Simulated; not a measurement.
## Two runs on AlGaN2

System: AlGaN2 (P3m1, 4 atoms in the cell).
Method of run 1: DFT, RPBE, plane waves, PAW, no spin polarisation.

The structure comes from a database or a generator, so it may or may not be a known phase. Text and figures count atoms from 1; the logs count them from 0 in places.

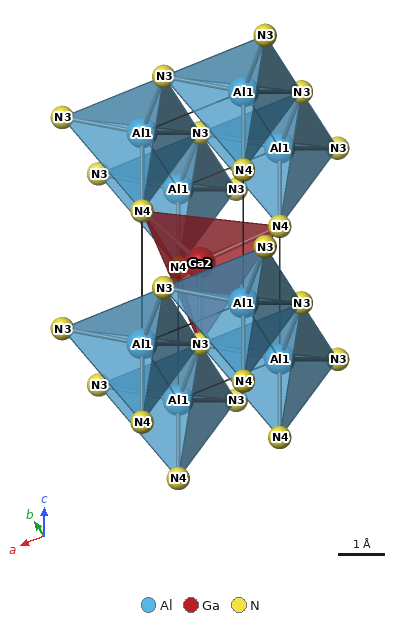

**Figure 1.** The starting structure (polyhedral view of the cell of the calculation, seen at an oblique angle; polyhedra are completed across the faces of the cell; atoms are numbered from 1 in the order of the input). An atom can appear more than once, as a periodic image.

**Input file, run 1**
```yaml
crystal:
  lattice:
    - [3.1712625863, 0.0, 0.0]
    - [-1.5856312931, 2.7463939618, 0.0]
    - [0.0, 0.0, 5.1398661509]
  atoms:
    - { symbol: Al, position: [0.0, 0.0, 0.9992738157] }
    - { symbol: Ga, position: [0.6666666667, 0.3333333333, 0.497262263] }
    - { symbol: "N", position: [0.6666666667, 0.3333333333, 0.1116579452] }
    - { symbol: "N", position: [0.0, 0.0, 0.6282059661] }
kpoints:
  mp_grid: { grid: [12, 12, 6] }
hamiltonian:
  xc: rpbe
scf:
  occupations: { method: gaussian, width: 0.02 }
  initial_density: { chi_scale: 0.0 }
output:
  forces: true
  eigenvalues: true
  stress: true
relax:
  adjacent_minimum: "off"
  f_tol: 0.01
  max_steps: 80
  cell: { stress_tol: 0.05 }
```

Launched with:
```bash
dft run input.yaml --threads 1 --pin off --max-ram 2560MiB --backend cpu --events-out ev --progress --plain --runs-dir out
```

Hardware: 1 thread of Intel Xeon (Granite Rapids), 128 GiB of memory available, shared host.

**Output, shortened to warnings, some set-up lines, iterations and results (run 1)**
```
Basis set: ecut = 420 eV, 881 PW (Γ), exchange–correlation on 48×48×72 points (8 copies of the dense FFT grid, shifted against one another)
Symmetry: 6 space group operations
k-points: 100 of 864 (time reversal used)
Initial density: superposition of atomic densities (chi_scale 0, normalization cell)
[...]
SCF iter   1: F=—  HF=-5107.729349 eV  |F-HF|=—  |Δ(HF+E_count)|=         —  Δρ=1.66e-1  dr2=1.49e1  ethr=3.10e-3  ⟨swp⟩=4.7  Hψ=8015  notcnv=0
SCF iter   2: F=—  HF=-5103.650676 eV  |F-HF|=—  |Δ(HF+E_count)|=    4.08e0  Δρ=4.48e-2  dr2=6.94e-1  ethr=3.10e-3  ⟨swp⟩=3.0  Hψ=4570  notcnv=0
SCF iter   3: F=—  HF=-5103.532425 eV  |F-HF|=—  |Δ(HF+E_count)|=   1.18e-1  Δρ=1.56e-2  dr2=5.70e-2  ethr=2.67e-3  ⟨swp⟩=2.4  Hψ=3034  notcnv=0
SCF iter   4: F=—  HF=-5103.537914 eV  |F-HF|=—  |Δ(HF+E_count)|=   5.49e-3  Δρ=4.03e-3  dr2=4.18e-3  ethr=2.19e-4  ⟨swp⟩=2.2  Hψ=3579  notcnv=0
SCF iter   5: F=—  HF=-5103.534986 eV  |F-HF|=—  |Δ(HF+E_count)|=   2.93e-3  Δρ=4.61e-4  dr2=6.28e-5  ethr=1.61e-5  ⟨swp⟩=2.0  Hψ=3413  notcnv=0
[... 48 lines ...]
SCF iter   4: F=—  HF=-5103.546824 eV  |F-HF|=—  |Δ(HF+E_count)|=  1.93e-10  Δρ=1.92e-6  dr2=1.03e-9  ethr=1.04e-11  ⟨swp⟩=1.0  Hψ=1700  notcnv=0
SCF iter   5: F=-5103.546824 eV  HF=-5103.546824 eV  |F-HF|=2.73e-12  |Δ(HF+E_count)|=  3.01e-10  Δρ=1.14e-7  dr2=5.88e-12  ethr=3.97e-12  ⟨swp⟩=2.0  Hψ=2269  notcnv=0
SCF iter   6: F=-5103.546824 eV  HF=-5103.546824 eV  |F-HF|=9.09e-13  |Δ(HF+E_count)|=  1.82e-12  Δρ=1.00e-7  dr2=2.48e-12  ethr=1.00e-12  ⟨swp⟩=3.0  Hψ=5877  notcnv=0
SCF 7 converged in 6 iterations: F = -5103.546824 eV  dr2 = 2.48e-12
relax step   7: F+E_penalty+E_count = -5103.54682436 eV  Δ(F+E_penalty+E_count) = -4.306e-5 eV  max|allowed force component| = 1.664e-3 eV/Å  Δτ_max = 0.0000 Å  P = +0.003 …
basis re-selected at this cell: Δ(F+E_penalty+E_count) = -4.306e-5 eV, ΔP = +0.001 GPa vs the last step (what re-selecting the basis moved, of the pressure what is left beyond the Pulay correction that the steps carried, after the strain that the cell walked since its last selection, with what the …
SCF converged after 6 iterations
Free energy (F): -5103.546824 eV
Harris-Foulkes:  -5103.546824 eV  (|F-HF|=9.09e-13)
Internal energy: -5103.546824 eV  (E = F + TS)
E sigma→0 (E₀):  -5103.546824 eV
Fermi energy:    9.367897 eV
--- Per-component energies (eV) ---
  E_band       = -7.793643
  E_kinetic    = 403.210237
  E_local      = -2591.891908  (includes V_loc(G=0)·N_el)
  E_nonlocal   = 527.454469
  E_hartree    = 1176.217086
  E_xc         = -230.096146
  E_vxc        = -240.582303  (∫ρ·V_xc dr)
  E_paw        = -2726.151018  (= ΣΔE_a)
  E_vpaw       = -458.418538  (= ΣTr[D̂ρ^β])
  E_aug_tail   = 0.000181  (compensation charges beyond the density's cutoff)
  E_ewald      = -1662.111811
  E_core_change = -0.177912  (= ΣΔE_core)
  E_smearing   = -0.000000  (= −TS)
  E_closure    = 0.000000  (closes the sum)
  Σ components = -5103.546824   (vs F -5103.546824, Δ=0.00e0)
--- Forces (eV/Å), atoms counted from 1 ---
  atom   1  Al     0.00000000    -0.00000000     0.00081093
  atom   2  Ga    -0.00000000     0.00000000    -0.00166984
  atom   3  N     -0.00000000     0.00000000     0.00109984
  atom   4  N      0.00000000    -0.00000000    -0.00026627
  max |Σ_I F_I| component: 2.53e-5 eV/Å
--- Stress (GPa, compression-positive) ---
        0.004897      -0.000000      -0.000000
       -0.000000       0.004897       0.000000
       -0.000000       0.000000       0.000623
  P = ⅓ Tr σ = 0.0035 GPa (0.035 kbar)
--- Relaxed structure (5 steps of the walk, 5 accepted, 2 SCFs on fresh bases) ---
  F+E_penalty+E_count = -5103.54682436 eV   max|allowed force component| = 1.664e-3 eV/Å   (the final SCF, on the basis selected at the relaxed cell)
  cell:  # Å, volume = 45.7516 Å³
    - [3.1940664202421707, -2.907506010604135e-11, 1.4909226030234228e-18]
    - [-1.5970332100959057, 2.7661426613190803, -1.2518544638517033e-33]
    - [2.4164327022451225e-18, 1.3951280710905054e-18, 5.178303711895692]
  atoms:
    - { symbol: Al, position: [-2.7756386419966076e-17, -4.05402168580647e-22, 0.9992621089022846] }
[...]
```

The input of run 2 differs as follows (lines with − go, lines with + come):
```diff
+basis:
+  ecutwfc: 420
-  xc: rpbe
+  xc: pbe
-  initial_density: { chi_scale: 0.0 }
```

Predict how the results change.

The total energies belong to different methods, so their difference says nothing on which is more stable or more accurate. The gap on the mesh goes from 2.58 to 2.69 eV. The volume per atom goes from 11.44 to 11.20 Å³. The functional changes from RPBE to PBE. The SCF takes 24 iterations over all geometry steps against 44. On the same kind of shared host run 2 took about 0.54 times as long. The two runs start from different initial densities, which also moves the count.

**Output, shortened to warnings, some set-up lines, iterations and results (run 2)**
```
Basis set: ecut = 420 eV, 881 PW (Γ), exchange–correlation on 48×48×72 points (8 copies of the dense FFT grid, shifted against one another)
Symmetry: 6 space group operations
k-points: 100 of 864 (time reversal used)
Initial density: superposition of atomic densities (neutral atoms: chi_scale 0, normalization atom), corrected by the library's trained network
[...]
SCF iter   1: F=—  HF=-5092.135906 eV  |F-HF|=—  |Δ(HF+E_count)|=         —  Δρ=1.78e-3  dr2=3.22e-3  ethr=1.77e-3  ⟨swp⟩=6.0  Hψ=8739  notcnv=0
SCF iter   2: F=—  HF=-5092.135579 eV  |F-HF|=—  |Δ(HF+E_count)|=   3.27e-4  Δρ=7.60e-4  dr2=4.18e-4  ethr=1.24e-5  ⟨swp⟩=2.3  Hψ=3669  notcnv=0
SCF iter   3: F=—  HF=-5092.135570 eV  |F-HF|=—  |Δ(HF+E_count)|=   8.48e-6  Δρ=2.61e-4  dr2=5.55e-5  ethr=1.61e-6  ⟨swp⟩=2.0  Hψ=3065  notcnv=0
SCF iter   4: F=—  HF=-5092.135408 eV  |F-HF|=—  |Δ(HF+E_count)|=   1.62e-4  Δρ=1.15e-4  dr2=2.04e-6  ethr=2.14e-7  ⟨swp⟩=2.0  Hψ=2826  notcnv=0
SCF iter   5: F=—  HF=-5092.135411 eV  |F-HF|=—  |Δ(HF+E_count)|=   2.44e-6  Δρ=2.10e-5  dr2=1.00e-7  ethr=7.84e-9  ⟨swp⟩=2.7  Hψ=3164  notcnv=0
[... 22 lines ...]
SCF iter   4: F=—  HF=-5092.135468 eV  |F-HF|=—  |Δ(HF+E_count)|=   2.49e-7  Δρ=1.20e-6  dr2=4.92e-10  ethr=4.23e-11  ⟨swp⟩=2.0  Hψ=2297  notcnv=0
SCF iter   5: F=—  HF=-5092.135468 eV  |F-HF|=—  |Δ(HF+E_count)|=   1.05e-9  Δρ=5.41e-7  dr2=9.00e-11  ethr=1.89e-12  ⟨swp⟩=2.2  Hψ=2417  notcnv=0
SCF iter   6: F=-5092.135468 eV  HF=-5092.135468 eV  |F-HF|=2.73e-12  |Δ(HF+E_count)|=  9.09e-13  Δρ=2.36e-7  dr2=1.34e-11  ethr=1.00e-12  ⟨swp⟩=4.0  Hψ=5340  notcnv=0
SCF 4 converged in 6 iterations: F = -5092.135468 eV  dr2 = 1.34e-11
relax step   4: F+E_penalty+E_count = -5092.13546802 eV  Δ(F+E_penalty+E_count) = -1.806e-4 eV  max|allowed force component| = 1.925e-3 eV/Å  Δτ_max = 0.0000 Å  P = +0.004 …
basis re-selected at this cell: Δ(F+E_penalty+E_count) = -1.806e-4 eV, ΔP = +0.006 GPa vs the last step (what re-selecting the basis moved, of the pressure what is left beyond the Pulay correction that the steps carried, after the strain that the cell walked since its last selection, with what the …
SCF converged after 6 iterations
Free energy (F): -5092.135468 eV
Harris-Foulkes:  -5092.135468 eV  (|F-HF|=2.73e-12)
Internal energy: -5092.135468 eV  (E = F + TS)
E sigma→0 (E₀):  -5092.135468 eV
Fermi energy:    9.552355 eV
--- Per-component energies (eV) ---
  E_band       = -5.212909
  E_kinetic    = 404.591640
  E_local      = -2577.871077  (includes V_loc(G=0)·N_el)
  E_nonlocal   = 529.568738
  E_hartree    = 1170.241758
  E_xc         = -230.017252
  E_vxc        = -241.305772  (∫ρ·V_xc dr)
  E_paw        = -2715.417570  (= ΣΔE_a)
  E_vpaw       = -460.680018  (= ΣTr[D̂ρ^β])
  E_aug_tail   = 0.000107  (compensation charges beyond the density's cutoff)
  E_ewald      = -1673.231814
  E_smearing   = -0.000000  (= −TS)
  E_closure    = 0.000000  (closes the sum)
  Σ components = -5092.135468   (vs F -5092.135468, Δ=0.00e0)
--- Forces (eV/Å), atoms counted from 1 ---
  atom   1  Al    -0.00000000    -0.00000000     0.00148152
  atom   2  Ga     0.00000000     0.00000000     0.00171091
  atom   3  N      0.00000000     0.00000000    -0.00128004
  atom   4  N     -0.00000000    -0.00000000    -0.00192952
  max |Σ_I F_I| component: 1.71e-5 eV/Å
--- Stress (GPa, compression-positive) ---
       -0.002418      -0.000000      -0.000000
       -0.000000      -0.002418       0.000000
       -0.000000       0.000000       0.017796
  P = ⅓ Tr σ = 0.0043 GPa (0.043 kbar)
--- Relaxed structure (3 steps of the walk, 3 accepted, 1 SCFs on fresh bases) ---
  F+E_penalty+E_count = -5092.13546802 eV   max|allowed force component| = 1.925e-3 eV/Å   (the final SCF, on the basis selected at the relaxed cell)
  cell:  # Å, volume = 44.8183 Å³
    - [3.17222003722125, -2.887619467654498e-11, 8.839185559525511e-20]
    - [-1.5861100185856174, 2.7472231386420582, -6.98149604840373e-34]
    - [1.4326227936940634e-19, 8.271251555690466e-20, 5.142784398188652]
  atoms:
    - { symbol: Al, position: [-2.7755170522756632e-17, 2.0254643613958047e-22, 0.9992796646330828] }
[...]
```

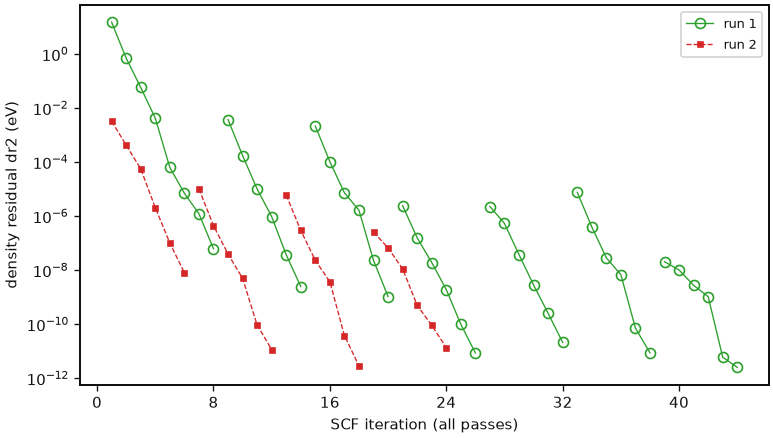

**Figure 2.** Convergence of the two runs: density residual dr2 against the SCF iteration. A break in a curve parts two SCF passes. Run 1 takes 44 iterations in all, and run 2 takes 24.

**The two runs side by side**

```tsv
quantity	run 1	run 2
outcome	converged	converged
free energy per atom (eV)	−1275.8867	−1273.0339
gap on the mesh (eV)	2.58	2.69
pressure (GPa)	0.00	0.00
volume per atom (Å³)	11.44	11.20
largest force (eV/Å)	0.002	0.002
SCF iterations	44	24
irreducible k-points	100	100
wall time (shared host)	28 s	15 s
```
